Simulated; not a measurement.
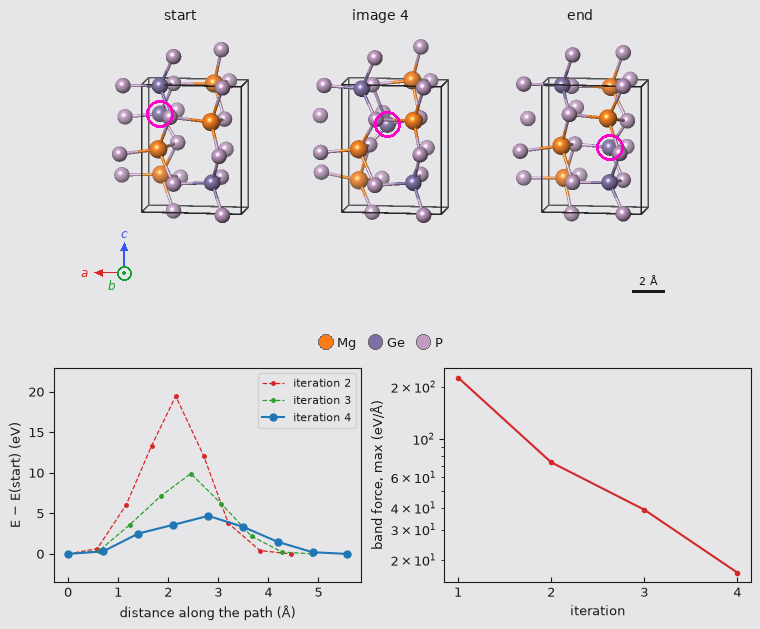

NEB run on a defect cell of composition Mg4Ge3P8 (cell charge −4) with a Ge vacancy (15 atoms in the cell). Images are numbered from 0 (start) to 8 (end). The plot follows the band through its iterations. Style: ball-and-stick. Shown: the simulation cell (origin moved), from a free direction. The moving atom is ringed, with any periodic copies. Bonds to atoms that aren't drawn are left out.

These are results of DFT PBE, scalar-relativistic, plane waves, PAW, not measurements. Run with plane-wave cutoff 420 eV; k-point mesh 4 × 4 × 4; Gaussian smearing 0.05 eV; 7 movable images; no climbing image; force threshold 0.05 eV/Å; iteration limit 60.

> How did the profile develop, and is the result final?

The result isn't final. The run hit its time limit after 4 iterations, unconverged. The largest component of the band force went from 230 to 17 eV/Å. The barrier read from it is provisional: over the last two iterations the highest image moved from 19.46 eV to 4.69 eV. The first iteration put the highest image at 69.24 eV. The barrier is about 4.69 eV in both directions, with image 4 at the top; the ends have the same energy.

Limits of the set-up: the periodic images lie only 6.8 Å apart, so the values are limited by the cell's size; the cell is charged, on a uniform background, and energies carry no finite-size correction.

Time and hardware: the PBE path search behind this (15 atoms in its input) was stopped at its time limit after 21 min of wall time on 4 threads of Arm Neoverse V2, with a peak memory of 4 GiB. Launch command: `dft run input.yaml --threads 4 --pin off --max-ram 9216MiB --backend cpu --events-out ev --progress --plain --runs-dir out`. The host was shared, so the time is rough. The program was a development build.
